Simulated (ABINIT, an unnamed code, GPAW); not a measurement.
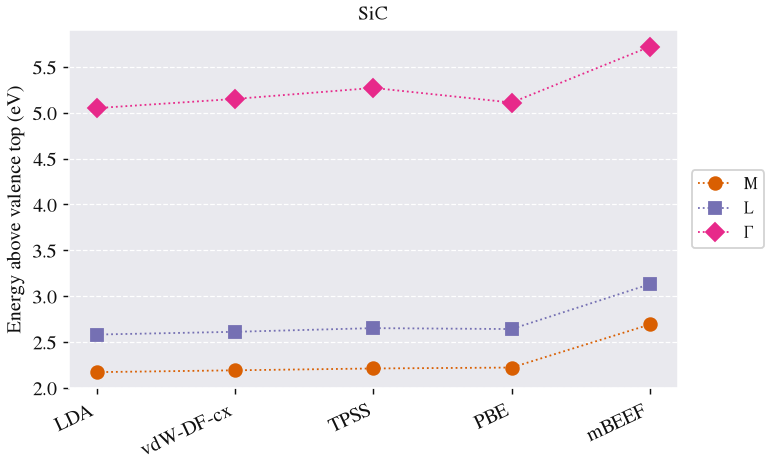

Lowest conduction level at each named k point, counted from the valence-band top at Γ, by several methods on one cell of SiC, space group P6_3mc, 8 atoms in the cell; a = 3.076 Å, c = 10.071 Å (hexagonal axes). All runs are without spin-orbit coupling and carry no moments. The cell is at 4 GPa in PBE.

> How do the methods rank at M?

From low to high: LDA 2.17, vdW-DF-cx 2.19, TPSS 2.21, PBE 2.22, mBEEF 2.69 eV. Too close to rank are LDA against vdW-DF-cx (different programs, potentials and cutoffs), vdW-DF-cx against TPSS and TPSS against PBE (different programs, potentials and cutoffs).

> Do the methods agree on which of these conduction levels is lowest?

Yes: all put it at M.

| method | program | M (eV) | L (eV) | Γ (eV) |
| --- | --- | --- | --- | --- |
| LDA | ABINIT | 2.17 | 2.58 | 5.05 |
| vdW-DF-cx | GPAW | 2.19 | 2.61 | 5.15 |
| TPSS | GPAW | 2.21 | 2.65 | 5.27 |
| PBE | unnamed code | 2.22 | 2.64 | 5.11 |
| mBEEF | GPAW | 2.69 | 3.13 | 5.72 |

Settings. LDA: JTH PAW LDA v2.0, 6×6×2 k mesh, 544 eV cutoff, Fermi-Dirac smearing of 0.05 eV (ABINIT 10.8.3 (patched build)). vdW-DF-cx: GPAW PAW data sets (gpaw-data 1.2.1), 6×6×2 k mesh, 800 eV cutoff, Fermi-Dirac smearing of 0.05 eV (GPAW). TPSS: GPAW PAW data sets (gpaw-data 1.2.1), 6×6×2 k mesh, 800 eV cutoff, Fermi-Dirac smearing of 0.05 eV (GPAW). PBE: unnamed-code PAW, 6×6×2 k mesh, 420 eV cutoff, Fermi-Dirac smearing of 0.05 eV (unnamed code). mBEEF: GPAW PAW data sets (gpaw-data 1.2.1), 6×6×2 k mesh, 800 eV cutoff, Fermi-Dirac smearing of 0.05 eV (GPAW 26.7.0).

These are five of the 28 methods that were run on this cell. The runs come from different programs, which adds differences of its own. The cell is a database's computed one. LDA, GGA and most meta-GGA functionals understate gaps. The k mesh is coarse. vdW-DF-cx, TPSS and mBEEF: the PAW data sets were made with another functional.

Wall times with 8 atoms in the input: PBE single point in the unnamed code, 1.5 s on 2 threads. Time covers all that its run computed. The hosts were shared, so the times are rough. The unnamed code was a development build.
